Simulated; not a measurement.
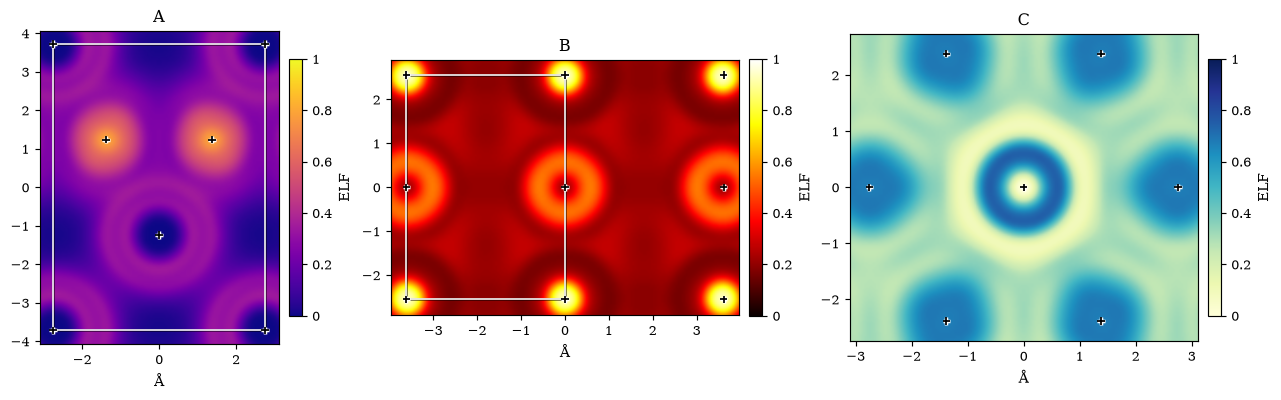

The electron localisation function of 3 systems, each on a plane through atoms (crosses mark nuclei in the plane).

All numbers below come from DFT LDA, scalar-relativistic, plane waves, PAW.

System 1: ScPt3, the (111) plane of the conventional cell. Space group Pm-3m; changed on purpose from its base cell (volume × 0.98, shape and atoms relaxed); computed pressure about 5 GPa in this cell; computed without spin polarisation.

System 2: SnAu, the (110) plane of the conventional cell. Space group P6₃/mmc.

```xyz
4
Lattice="4.2941 0.0000 0.0000 -2.1471 3.7188 0.0000 0.0000 0.0000 5.5060" Properties=species:S:1:pos:R:3 pbc="T T T"
Sn    0.0000    2.4792    1.3765
Sn    2.1471    1.2396    4.1295
Au    0.0000    0.0000    0.0000
Au    0.0000    0.0000    2.7530
```

System 3: Cu3Pd, the (110) plane of the conventional cell. Space group Pm-3m; computed without spin polarisation.

```yaml
crystal:
  lattice:
    - [3.61274, 0.00000, 0.00000]
    - [0.00000, 3.61274, 0.00000]
    - [0.00000, 0.00000, 3.61274]
  atoms:
    - { symbol: Cu, position: [0.00000, 0.50000, 0.50000] }
    - { symbol: Cu, position: [0.50000, 0.00000, 0.50000] }
    - { symbol: Cu, position: [0.50000, 0.50000, 0.00000] }
    - { symbol: Pd, position: [0.00000, 0.00000, 0.00000] }
```

Match each panel to its system.

Panel A is system 2, SnAu: the plane holds Sn and Au. Au–Au (2.75 Å): the ELF is about 0.25 at the midpoint: no shared electron pair shows on this line. Panel B is system 3, Cu3Pd: the plane holds Cu and Pd. Cu–Pd (2.55 Å): the ELF is about 0.20 at the midpoint; no localised pair shows between them. Panel C is system 1, ScPt3: the plane holds Sc and Pt. Sc–Pt (2.76 Å): the ELF is about 0.25 at the midpoint (no shared electron pair shows on this line).

Wall times with 4 atoms in the input: LDA single point, 8 s; LDA cell relaxation (2 runs), 39 to 92 s each. They ran on one thread of Arm Neoverse V1 or Arm Neoverse V2. Launch command of the longest: `dft run input.yaml --threads 1 --pin off --max-ram 2560MiB --backend cpu --events-out ev --progress --plain --runs-dir out`. The times give a sense of scale, and aren't a controlled comparison. The hosts were shared with other jobs. The program was a development build.
